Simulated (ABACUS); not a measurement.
Electronic-structure run of TaS₂ (part 1 of 2)

TaS₂ (P-3m1, 3 atoms in the cell), computed with Kohn-Sham DFT of a periodic cell, r2SCAN, SG15 ONCV 1.2 PBE, no spin polarisation (ABACUS 3.10.1).

The structure derives from an entry of the Crystallography Open Database. It belongs to a series of runs on one base structure; here: bands on the converged density.

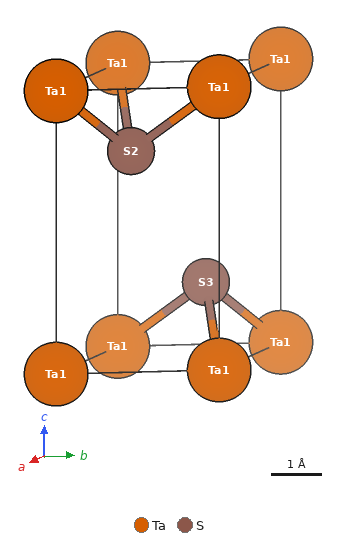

The structure (ball-and-stick view of the cell of the calculation, seen slightly off an axis; atoms are numbered from 1 in the order of the input). Near neighbours in the crystal (not all of them lie inside the picture): Ta has 6 S at 2.43 Å; S has 3 Ta at 2.43 Å.

**Key numbers**

| quantity | value |
| --- | --- |
| outcome | converged |
| space group (tolerance 0.01 Å) | P-3m1 (164) |
| electrons treated | 39 |
| Fermi energy of the self-consistent step | 14.002 eV |
| hardware | 4 threads of AMD EPYC (Zen 4), 16 GiB of memory available, shared host |

**Remarks**

Points of doubt noted for this run: home made orbitals. Spin–orbit coupling is left out, which matters for Ta. The cell holds an odd number of electrons but the run has no spin polarisation.

**Input file**
```
INPUT_PARAMETERS
suffix              TaS2
calculation         nscf
basis_type          lcao
pseudo_dir          ./
orbital_dir         ./
symmetry            -1
dft_functional      MGGA_X_R2SCAN+MGGA_C_R2SCAN
ecutwfc             100.0
pseudo_rcut         10
nspin               1
nbands              30
ks_solver           genelpa
smearing_method     fd
smearing_sigma      0.00367493
scf_thr             1e-07
scf_nmax            100
mixing_type         broyden
mixing_beta         0.7
mixing_tau          1
init_chg            file
out_band            1
```

**File STRU**
```
ATOMIC_SPECIES
Ta 180.9479 Ta_ONCV_PBE-1.2.upf
S 32.0600 S_ONCV_PBE-1.2.upf

NUMERICAL_ORBITAL
Ta_confined-atom_7au_3s2p2d2f.orb
S_confined-atom_7au_2s2p1d.orb

LATTICE_CONSTANT
6.3305825175

LATTICE_VECTORS
1.0000000000 0.0000000000 0.0000000000
-0.5000000000 0.8660254038 0.0000000000
0.0000000000 0.0000000000 1.7492537313

ATOMIC_POSITIONS
Cartesian

Ta
0.0
1
0.0000000000 0.0000000000 0.0000000000 1 1 1

S
0.0
2
0.5000000000 0.2886751346 1.3119402985 1 1 1
0.0000000000 0.5773502692 0.4373134328 1 1 1
```

**File KPT**
```
K_POINTS
12
Line
0.00000000 0.00000000 0.00000000 10 // G
0.50000000 0.00000000 0.00000000 10 // M
0.33333333 0.33333333 0.00000000 10 // K
0.00000000 0.00000000 0.00000000 10 // G
0.00000000 0.00000000 0.50000000 10 // A
0.50000000 0.00000000 0.50000000 10 // L
0.33333333 0.33333333 0.50000000 10 // H
0.00000000 0.00000000 0.50000000 1 // A
0.50000000 0.00000000 0.50000000 10 // L
0.50000000 0.00000000 0.00000000 1 // M
0.33333333 0.33333333 0.00000000 10 // K
0.33333333 0.33333333 0.50000000 1 // H
```

Launch command:
```bash
OMP_NUM_THREADS=1 mpirun -np 4 abacus > log
```

**What the program printed**
```
ABACUS v3.10.1

               Atomic-orbital Based Ab-initio Computation at UStc

 ------------------------------------------------------------------------------------

 READING GENERAL INFORMATION
                           global_out_dir = OUT.TaS2/
                           global_in_card = INPUT
                               pseudo_dir = ./
                              orbital_dir = ./
                                    DSIZE = 4
                                    GSIZE = 1

 READING UNITCELL INFORMATION
                                    ntype = 2
                  lattice constant (Bohr) = 6.33058
              lattice constant (Angstrom) = 3.35

 READING ATOM TYPE 1
                               atom label = Ta
                      L=0, number of zeta = 3
                      L=1, number of zeta = 2
                      L=2, number of zeta = 2
                      L=3, number of zeta = 2
             number of atom for this type = 1

 READING ATOM TYPE 2
                               atom label = S
                      L=0, number of zeta = 2
                      L=1, number of zeta = 2
                      L=2, number of zeta = 1
             number of atom for this type = 2

                        TOTAL ATOM NUMBER = 3
CARTESIAN COORDINATES ( UNIT =       6.330582517500 Bohr ).
    atom                   x                   y                   z     mag                  vx                  vy                  vz
tauc_Ta1            0.0000000000        0.0000000000        0.0000000000  0.0000        0.0000000000        0.0000000000        0.0000000000
tauc_S1            0.5000000000        0.2886751346        1.3119402985  0.0000        0.0000000000        0.0000000000        0.0000000000
tauc_S2            0.0000000000        0.5773502692        0.4373134328  0.0000        0.0000000000        0.0000000000        0.0000000000

                          Volume (Bohr^3) = 384.339
                             Volume (A^3) = 56.9531

 Lattice vectors: (Cartesian coordinate: in unit of a_0)
                   +1                  +0                  +0
                 -0.5           +0.866025                  +0
                   +0                  +0            +1.74925
 Reciprocal vectors: (Cartesian coordinate: in unit of 2 pi/a_0)
                   +1            +0.57735                  -0
                   -0             +1.1547                  -0
                   +0                  -0           +0.571672
 The esolver type has been set to : ksdft_lcao

                PAO radial cut off (Bohr) = 10

 Read in pseudopotential file is Ta_ONCV_PBE-1.2.upf
                     pseudopotential type = NC
          exchange-correlation functional = PBE
                 nonlocal core correction = 0
                        valence electrons = 27
                                     lmax = 3
                           number of zeta = 0
                     number of projectors = 8
                           L of projector = 0
                           L of projector = 0
                           L of projector = 1
                           L of projector = 1
                           L of projector = 2
                           L of projector = 2
                           L of projector = 3
                           L of projector = 3
 XC functional updated to : MGGA_X_R2SCAN+MGGA_C_R2SCAN
          exchange-correlation functional = MGGA_X_R2SCAN+MGGA_C_R2SCAN
                PAO radial cut off (Bohr) = 10

 Read in pseudopotential file is S_ONCV_PBE-1.2.upf
                     pseudopotential type = NC
          exchange-correlation functional = PBE
                 nonlocal core correction = 0
                        valence electrons = 6
                                     lmax = 1
                           number of zeta = 0
                     number of projectors = 4
                           L of projector = 0
                           L of projector = 0
                           L of projector = 1
                           L of projector = 1
 XC functional updated to : MGGA_X_R2SCAN+MGGA_C_R2SCAN
          exchange-correlation functional = MGGA_X_R2SCAN+MGGA_C_R2SCAN
     initial pseudo atomic orbital number = 0

 SETUP THE ELECTRONS NUMBER
            electron number of element Ta = 27
      total electron number of element Ta = 27
             electron number of element S = 6
       total electron number of element S = 12
            AUTOSET number of electrons:  = 39
                           occupied bands = 20
                                   NLOCAL = 59
                                   NBANDS = 30
                                   NBANDS = 30
                                   NLOCAL = 59

%%%%%%%%%%%%%%%%%%%%%%%%%%%%%%%%%%%%%%%%%%%%%%%%%%%%%%%%%%%%%%%%%%%%%%%%%%%%%%%%%%%%%%%%%%%%%%%%%%%%%%%%%%
 Warning: the number of valence electrons in pseudopotential > 5 for Ta: [Xe] 4f14 5d3 6s2
 Pseudopotentials with additional electrons can yield (more) accurate outcomes, but may be less efficient.
 If you're confident that your chosen pseudopotential is appropriate, you can safely ignore this warning.
%%%%%%%%%%%%%%%%%%%%%%%%%%%%%%%%%%%%%%%%%%%%%%%%%%%%%%%%%%%%%%%%%%%%%%%%%%%%%%%%%%%%%%%%%%%%%%%%%%%%%%%%%%

 SETUP THE PLANE WAVE BASIS
 energy cutoff for charge/potential (unit:Ry) = 400
            fft grid for charge/potential = [ 45, 45, 72 ]
                        fft grid division = [ 5, 5, 3 ]
        big fft grid for charge/potential = [ 9, 9, 24 ]
                                     nbxx = 486
                                     nrxx = 36450

 SETUP PLANE WAVES FOR CHARGE/POTENTIAL
                    number of plane waves = 51977
                         number of sticks = 1111

 PARALLEL PW FOR CHARGE/POTENTIAL
     PROC   COLUMNS(POT)             PW
        1            278          12996
        2            277          12993
        3            277          12993
        4            279          12995
 --------------- sum -------------------
        4           1111          51977
                            number of |g| = 2375
                                  max |g| = 405.886
                                  min |g| = 1.33333

----------- Double Check Mixing Parameters Begin ------------
mixing_type: broyden
mixing_beta: 0.7
mixing_gg0: 1
mixing_gg0_min: 0.1
mixing_ndim: 8
----------- Double Check Mixing Parameters End ------------

 SETUP K-POINTS
                                    nspin = 1
                                   nkstot = 93
K-POINTS DIRECT COORDINATES
 KPOINTS    DIRECT_X    DIRECT_Y    DIRECT_Z  WEIGHT
       1  0.00000000  0.00000000  0.00000000  1.0000
       2  0.05000000  0.00000000  0.00000000  1.0000
       3  0.10000000  0.00000000  0.00000000  1.0000
       4  0.15000000  0.00000000  0.00000000  1.0000
       5  0.20000000  0.00000000  0.00000000  1.0000
       6  0.25000000  0.00000000  0.00000000  1.0000
       7  0.30000000  0.00000000  0.00000000  1.0000
       8  0.35000000  0.00000000  0.00000000  1.0000
       9  0.40000000  0.00000000  0.00000000  1.0000
      10  0.45000000  0.00000000  0.00000000  1.0000
      11  0.50000000  0.00000000  0.00000000  1.0000
      12  0.48333333  0.03333333  0.00000000  1.0000
      13  0.46666667  0.06666667  0.00000000  1.0000
      14  0.45000000  0.10000000  0.00000000  1.0000
      15  0.43333333  0.13333333  0.00000000  1.0000
      16  0.41666666  0.16666666  0.00000000  1.0000
      17  0.40000000  0.20000000  0.00000000  1.0000
      18  0.38333333  0.23333333  0.00000000  1.0000
      19  0.36666666  0.26666666  0.00000000  1.0000
      20  0.35000000  0.30000000  0.00000000  1.0000
      21  0.33333333  0.33333333  0.00000000  1.0000
      22  0.30000000  0.30000000  0.00000000  1.0000
      23  0.26666666  0.26666666  0.00000000  1.0000
      24  0.23333333  0.23333333  0.00000000  1.0000
      25  0.20000000  0.20000000  0.00000000  1.0000
      26  0.16666666  0.16666666  0.00000000  1.0000
      27  0.13333333  0.13333333  0.00000000  1.0000
      28  0.10000000  0.10000000  0.00000000  1.0000
      29  0.06666667  0.06666667  0.00000000  1.0000
      30  0.03333333  0.03333333  0.00000000  1.0000
[... 63 further k points ...]

           k-point number in this process = 93
       minimum distributed K point number = 93

[... K-POINTS CARTESIAN COORDINATES: 93 rows ...]

[... K-POINTS DIRECT COORDINATES: 93 rows ...]

 SETUP PLANE WAVES FOR WAVE FUNCTIONS
     energy cutoff for wavefunc (unit:Ry) = 100
              fft grid for wave functions = [ 45, 45, 72 ]
                    number of plane waves = 8005
                         number of sticks = 313

 PARALLEL PW FOR WAVE FUNCTIONS
     PROC   COLUMNS(POT)             PW
        1             78           2000
        2             78           2002
        3             79           2005
        4             78           1998
 --------------- sum -------------------
        4            313           8005

 SET NONLOCAL PSEUDOPOTENTIAL PROJECTORS
 SET NONLOCAL PSEUDOPOTENTIAL PROJECTORS
 max number of nonlocal projetors among all species is 8

 -------------------------------------------
 NONSELF-CONSISTENT
 -------------------------------------------

 SETUP SEARCHING RADIUS FOR PROGRAM TO SEARCH ADJACENT ATOMS
                  longest orb rcut (Bohr) = 7
   longest nonlocal projector rcut (Bohr) = 3.02
                     search radius (Bohr) = 20
              searching radius is (Bohr)) = 20
         searching radius unit is (Bohr)) = 6.33
                         PeriodicBoundary = 1
                        Radius(unit:lat0) = 3.17
                                   glayer = [ 5, 5, 3 ]
                             glayer_minus = [ 4, 4, 2 ]

Find the coordinate range of the input atom(unit:lat0).
                                  min_tau = [ -6, -3.46, -3.5 ]
                                  max_tau = [ 6.5, 4.04, 4.81 ]
                                BoxNumber = [ 9, 9, 5 ]
```
